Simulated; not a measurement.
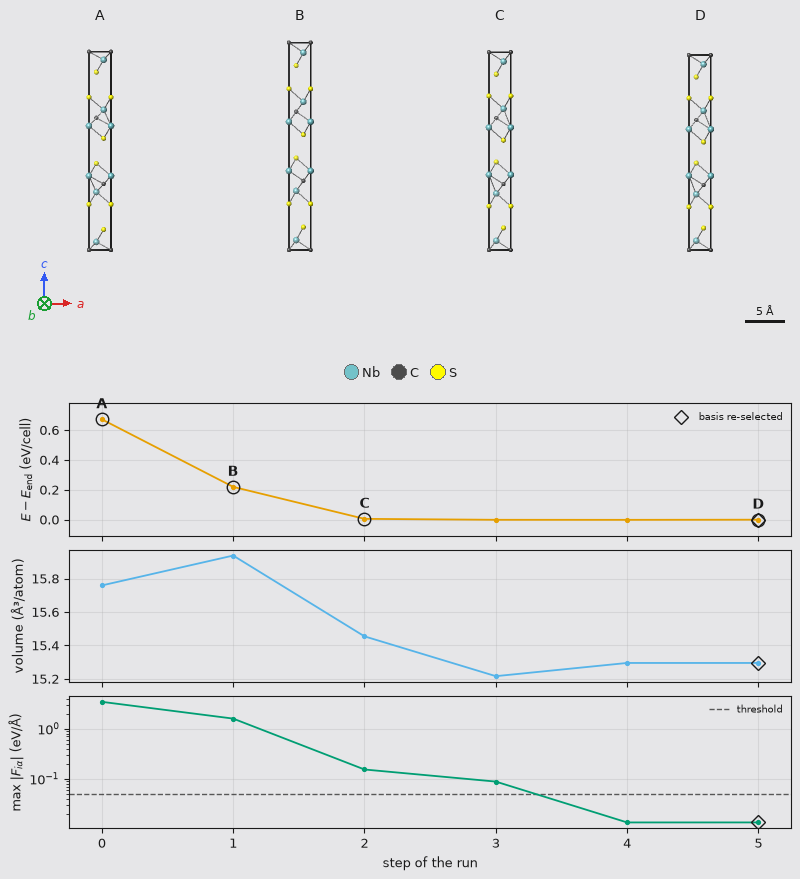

Frames of a relaxation of solid Nb$_{2}$CS$_{2}$ (set up in R-3m) (coarse preliminary run), marked on the history of the run. The picture is a ball-and-stick view of the conventional cell (3 times the calculation's cell), seen along the b axis. Lengths and directions refer to the drawn axes.

Method: DFT PBE+D3(BJ), scalar-relativistic, plane waves, PAW. Settings: plane-wave cutoff 420 eV; k-point mesh 6 × 6 × 6; occupations gaussian; smearing width 0.1 eV; no spin polarisation; cell and atoms relaxed; force threshold 0.05 eV/Å; at most 70 steps.

Describe the path.

Over 4 accepted moves (5 points after the start) the energy falls by 0.672 eV per cell of the calculation. Largest force component: 3.4 eV/Å at the start, 0.013 eV/Å at the end. The pressure goes from 12.55 to 0.01 GPa. The SCF was repeated once at an unchanged geometry on a basis and grid sized afresh for the cell, which shifted the energy by 1.0 meV per cell of the calculation at most. The largest moves relative to the cell, 0.23 Å, are those of S atoms. By element the largest moves are S 0.23 Å, Nb 0.17 Å. C stays in place. Cell: a = b 3.274 → 3.253 Å (−0.6 %), c 25.465 → 25.037 Å (−1.7 %). Volume −2.9 %. Among the contacts that change: Nb–Nb 2.804 → 3.030 Å, C–Nb 2.155 → 2.223 Å, Nb–Nb 3.274 → 3.253 Å, Nb–S 2.474 → 2.486 Å. Among the angles between lasting bonds that change: Nb–C–Nb 98.8° → 94.1°, Nb–C–Nb 81.2° → 85.9°. The space group stays R-3m (No. 166). Energy changes below include the shifts from bases selected anew. From step 0 to 1: Nb atoms move most (0.20 Å), volume +1.1 %, energy −0.452 eV per cell of the calculation. From step 1 to 2: S atoms move most (0.03 Å), volume −3.0 %, energy −0.214 eV per cell of the calculation. From step 2 to 5: S atoms move most (0.02 Å), volume −1.0 %, energy −5.6 meV per cell of the calculation.

```
step  E − E(0), meV/atom  largest force component, eV/Å  pressure, GPa  volume, Å³/atom                      note
   0                0.00                         3.4322          12.55           15.759                          
   1              -90.50                         1.5886          -4.86           15.938                          
   2             -133.34                         0.1532          -0.89           15.455                          
   3             -134.60                         0.0879           0.31           15.216                          
   4             -134.66                         0.0135           0.03           15.296                          
   5             -134.46                         0.0135           0.01           15.296  same geometry, new basis
```

The PBE+D3(BJ) cell relaxation behind this (5 atoms in its input) took 15 s (wall time) on 2 threads of Intel Xeon Platinum 8488C (Sapphire Rapids), with a peak memory of 0.47 GiB. Command: `dft run input.yaml --threads 2 --pin off --max-ram 5120MiB --backend cpu --events-out ev --progress --plain --runs-dir out`. The host was shared with other jobs. The program was a development build.
